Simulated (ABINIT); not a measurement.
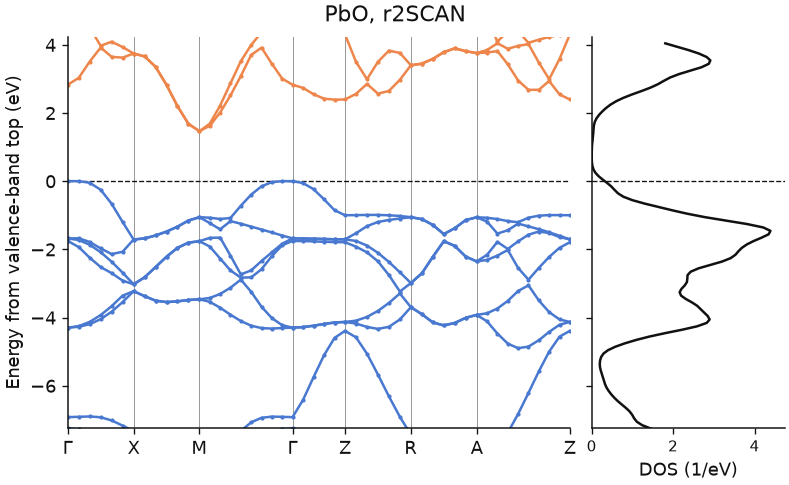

Band structure and density of states. Energies are counted from the top of the valence band. The path runs straight from each named point to the next. The DOS curve is built from the levels of the k mesh with Gaussians 0.55 eV wide, which also blur the band edges; ripples of that width can come from the mesh.

The material is PbO, space group P4/nmm, 4 atoms in the cell; a = 3.990 Å, c = 5.010 Å (tetragonal axes).

Method: r2SCAN, JTH PAW PBE v2.0, no spin polarisation, no spin-orbit coupling, 6×6×5 k mesh, 762 eV cutoff, Fermi-Dirac smearing of 0.05 eV (ABINIT 10.8.3 (patched build)).

> Metal, semiconductor or insulator, and what is the gap?

A semiconductor. The gap along this path is 1.47 eV and indirect, from the valence-band top at Γ to the conduction-band bottom at M; the smallest direct gap is 2.52 eV, at M.

> How many bands meet at the valence-band top?

The top valence level at Γ is a single band, not degenerate (spin aside).

The PAW data sets were made with another functional. Spin-orbit coupling is left out, which matters for Pb.

Time and hardware: the r2SCAN band structure behind this (4 atoms in its input) took 12 min on one thread of Intel Xeon 6975P-C (Granite Rapids). The command was `abinit run.abi > log 2>&1`. The host was shared with other jobs, which can slow a run.
